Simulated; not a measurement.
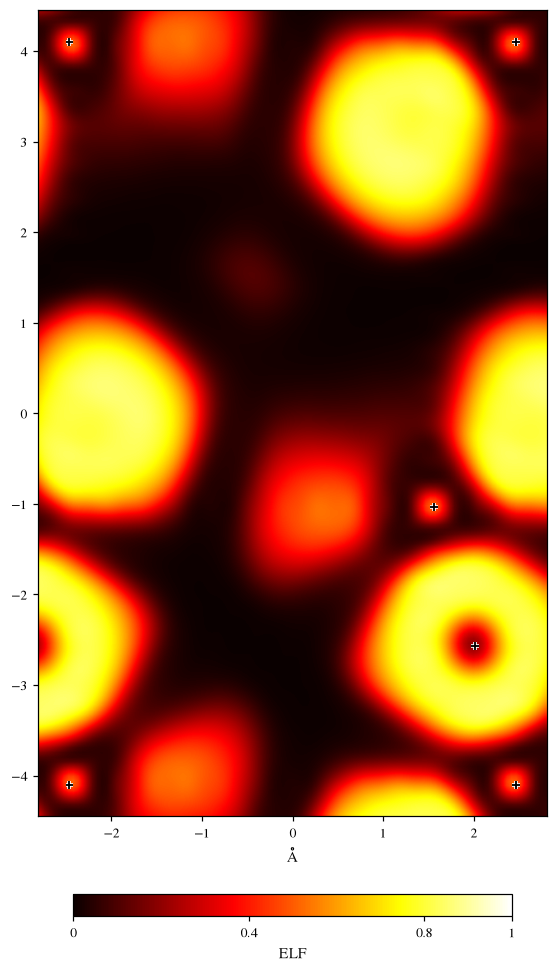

The electron localisation function on a plane through atoms (crosses mark nuclei in the plane).

Level of theory: DFT r2SCAN, scalar-relativistic, plane waves, PAW.

Candidates:
A. SiO2, a = 4.93 Å, b = 8.82 Å, c = 8.20 Å, α = 90.00°, β = 90.00°, γ = 90.01°. Space group C222₁; a structure from a database of computed crystals, not necessarily the ambient phase.
B. Ta, a = 3.30 Å, b = 3.30 Å, c = 3.30 Å, α = 90.00°, β = 90.00°, γ = 90.00°. Space group Im-3m; a structure from a database of computed crystals, not necessarily the ambient phase; computed without spin polarisation.
C. SnSe2, a = 3.84 Å, b = 3.84 Å, c = 6.52 Å, α = 90.00°, β = 90.00°, γ = 120.00°. Space group P-3m1; a structure from a database of computed crystals, not necessarily the ambient phase.

**Which candidate gave the map?**

Candidate A: SiO2 on the (010) plane of the conventional cell, which holds Si and O. Si–O (1.60 Å): the ELF peaks at about 0.85 between the atoms (a short, strongly polar bond).

Time and hardware: 3 timed runs behind this (r2SCAN cell relaxation) took 24 s to 3.8 min of wall time each, on 1 to 2 threads of various Arm Neoverse and Intel Xeon processors. The hosts were shared, so the times are rough. The program was a development build.
